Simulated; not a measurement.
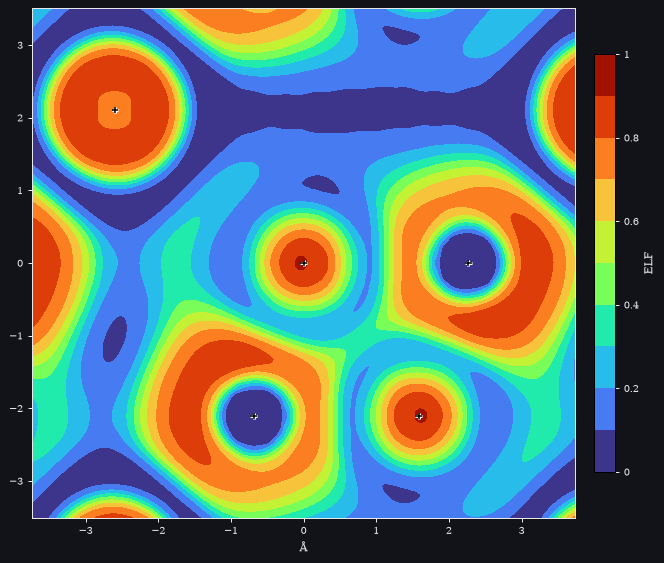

The electron localisation function on a plane through atoms (crosses mark nuclei in the plane).

The calculation used Kohn-Sham DFT of a periodic cell, PBE, built-in PAW.

Candidates:
A. AgBr, a = 5.74 Å, b = 5.74 Å, c = 5.74 Å, α = 90.00°, β = 90.00°, γ = 90.00°. Space group Fm-3m; computed pressure about 2 GPa in this cell.
B. CaMn$_{2}$P$_{2}$, a = 3.64 Å, b = 3.64 Å, c = 6.78 Å, α = 90.00°, β = 90.00°, γ = 120.00°. Space group P-3m1; a cell that goes back to a database of computed crystals (as listed there, or changed since), not necessarily the ambient phase; computed pressure about 9 GPa in this cell; spin-polarised.

Q: Which candidate gave the map?

A: Candidate B: CaMn$_{2}$P$_{2}$ on the (110) plane of the conventional cell, which holds Mn, Ca and P. Mn–P (2.21 Å): the ELF peaks at about 0.80 in the valence shell of P, 0.8 Å from its nucleus, and is about 0.50 at the midpoint. Mn–P (2.27 Å): the ELF peaks at about 0.75 in the valence shell of P, 0.8 Å from its nucleus, and is about 0.45 at the midpoint.

Wall times: PBE band structure (2 atoms), 3.6 s on one thread of Intel Xeon at 2.3 GHz; PBE single point (5 atoms), 8.2 s on 2 threads of AMD EPYC 7R43 (Zen 3). Each time covers all that its run computed. The hosts were shared with other jobs. The program was a development build.
